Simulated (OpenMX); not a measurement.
# A series of single points on Sb

System: Sb (2 atoms in the cell).
Method: Kohn-Sham DFT of a periodic cell, PBE, OpenMX 2013 PBE set, no spin polarisation (OpenMX 3.8.5).

The 7 runs differ only in the geometry, by an even scaling of the cell at fixed fractional positions. The structure derives from a Materials Project entry.

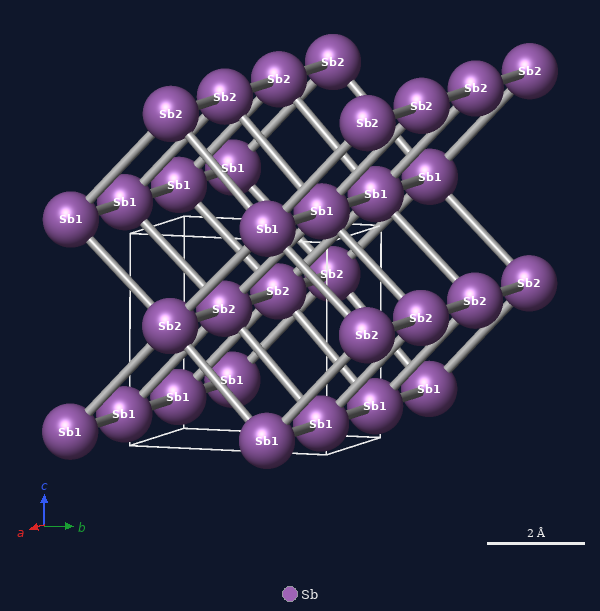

Figure 1. The structure of run 4 (ball-and-stick view of the cell of the calculation, repeated 3 × 2 × 2, seen slightly off an axis; atoms are numbered from 1 in the order of the input).

## Input of run 4
```
System.CurrrentDirectory             ./
System.Name                          Sb
DATA.PATH                            ./DFT_DATA13
level.of.stdout                      1
level.of.fileout                     1
Species.Number                       1
<Definition.of.Atomic.Species
  Sb  Sb7.0-s3p2d2           Sb_PBE13
Definition.of.Atomic.Species>

Atoms.Number                         2
Atoms.SpeciesAndCoordinates.Unit     FRAC
<Atoms.SpeciesAndCoordinates
    1  Sb    0.0113890000    0.2500000000    0.2411660000   7.500  7.500
    2  Sb    0.9886110000    0.7500000000    0.7588340000   7.500  7.500
Atoms.SpeciesAndCoordinates>

Atoms.UnitVectors.Unit               Ang
<Atoms.UnitVectors
     3.1224020000    0.0000000000    0.0000000000
     0.0000000000    4.3475180000    0.0000000000
    -0.0389150000    0.0000000000    4.4058520000
Atoms.UnitVectors>

scf.XcType                           GGA-PBE
scf.SpinPolarization                 off
scf.ElectronicTemperature            580.226
scf.energycutoff                     500.0
scf.maxIter                          100
scf.EigenvalueSolver                 band
scf.Kgrid                            9 7 7
scf.Mixing.Type                      rmm-diisk
scf.Init.Mixing.Weight               0.05
scf.Min.Mixing.Weight                0.001
scf.Max.Mixing.Weight                0.3
scf.Mixing.History                   25
scf.Mixing.StartPulay                8
scf.criterion                        1.0e-8
scf.stress.tensor                    on
MD.Type                              nomd
```

Command:
```bash
openmx Sb.dat -nt 1 > Sb.std
```

Lattice vectors (Å) and fractional positions of run 4:
```
   3.122402    0.000000    0.000000
   0.000000    4.347518    0.000000
  -0.038915    0.000000    4.405852
Sb  0.011389  0.250000  0.241166
Sb  0.988611  0.750000  0.758834
```

Run 6 has the same physical settings and fractional positions; its lattice vectors (Å) are:
```
   3.163491    0.000000    0.000000
   0.000000    4.404729    0.000000
  -0.039427    0.000000    4.463830
```

## Results, with one run withheld

| run | volume per atom (Å³) | free energy per atom, from the lowest run given (meV) |
| --- | --- | --- |
| 1 | 28.110 | 45.66 |
| 2 | 28.708 | 26.41 |
| 3 | 29.306 | 12.65 |
| 4 | 29.904 | 4.09 |
| 5 | 30.502 | 0.00 |
| 6 | 31.100 | ? |
| 7 | 31.698 | 3.36 |

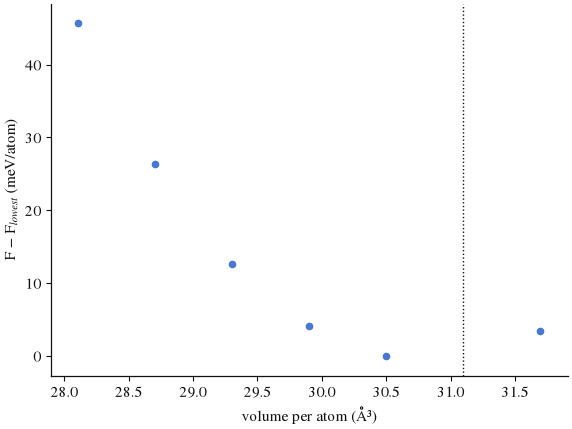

Figure 2. Free energy per atom of the runs given; the dotted line marks run 6.

Estimate the energy of run 6 from the others.

A cubic polynomial in V^(−2/3) (the Birch–Murnaghan form), fitted to the 6 runs given, misses them by at most 0.05 meV per atom. With x = V^(−2/3) − 0.10435 Å⁻², it reads F = 6.9477 + 5778.7 x + 1.1267e+06 x² + 4.711e+06 x³ (meV per atom). At run 6 it gives −0.12 meV per atom, and the run itself gives −0.16. The fit has its minimum at 30.814 Å³ per atom, where V d²F/dV² gives 52.1 GPa. Cell shape and fractional positions are held, so this is the stiffness under even scaling; the relaxed bulk modulus wasn't computed.

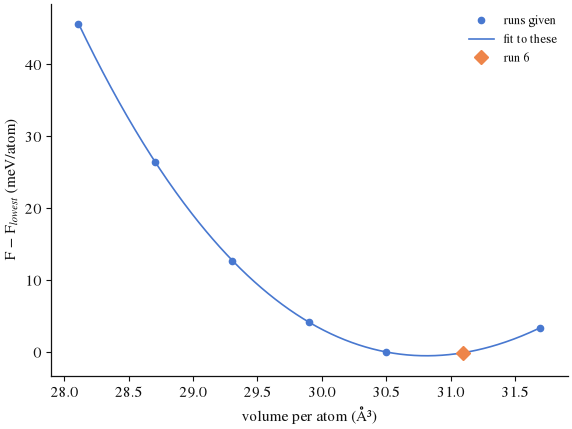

Figure 3. The fit and the withheld run.

## Some lines of the output (run 6)
```
[...]
  Cell_Volume =    419.749276490922 (Bohr^3)
        Total energy (Hartree) at MD = 1
   kloop=0
   kloop=1
   kloop=220
```

Notes: Points of doubt noted for this run: few d functions beyond semicore. With a small basis of atomic orbitals these values can differ much from converged plane-wave results.

Run times: 7 timed runs behind this (PBE single point; inputs of 2 atoms) needed 97 s to 1.9 min of wall time each (median 1.8 min), on one thread of Arm Neoverse N1. The hosts were shared with other jobs.
